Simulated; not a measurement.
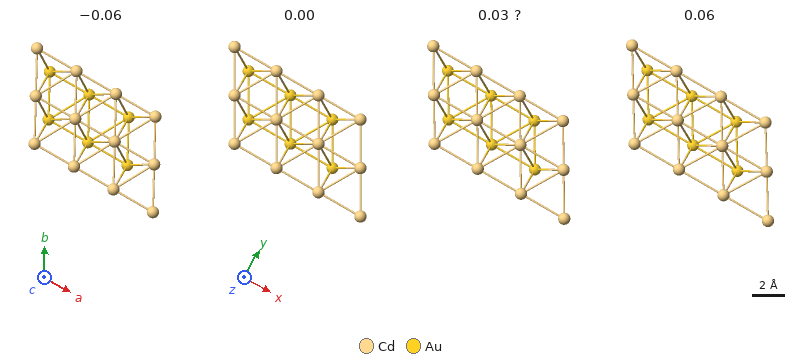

A crystal of CdAu (P-6m2): the cell is strained along x alone, with the atoms kept at their fractional coordinates. x, y and z are the Cartesian axes of the input. Style: ball-and-stick. Shown: the cell of the calculation, repeated 3 × 2 × 2 with one cell outlined, along the c axis.

Computed with DFT LDA, scalar-relativistic, plane waves, PAW. Settings: plane-wave cutoff 420 eV; k-point mesh 18 × 18 × 10; occupations gaussian; smearing width 0.15 eV; no spin polarisation. Energies (free energies at the smearing named) are counted from the cell as listed in its source, which wasn't relaxed.

```tsv
strain	energy change (meV/atom)
−0.060	−29.9
−0.045	−27.0
−0.030	−20.6
−0.015	−11.5
0.000	0.0
0.015	13.6
0.030	?
0.045	46.3
0.060	64.3
```

> Estimate the missing energy from the other rows, and compare with the calculation.

A straight line between the two neighbours gives 29.9 meV/atom. A cubic through the four nearest rows (0.000, 0.015, 0.045, 0.060) gives, with Lagrange weights, (−0.1667)(0.0) + (0.6667)(13.6) + (0.6667)(46.3) + (−0.1667)(64.3) = 29.2 meV/atom. The calculation gives 29.2 meV/atom, so the cubic is right to the digits shown and the straight line 0.7 meV/atom too high, as the curve bends upwards here.

The whole profile:

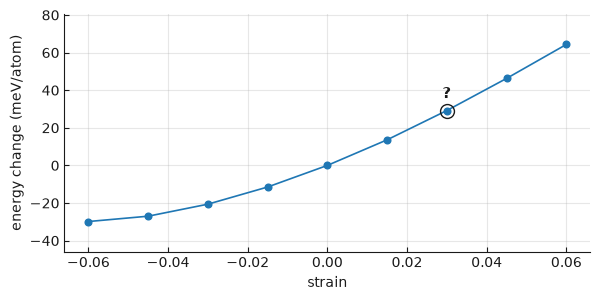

Cost: 9 of the runs behind this (LDA single point; inputs of 2 atoms) needed 4.5 to 11 s of wall time each (median 10 s), on one thread (processor not recorded). The program was a development build.
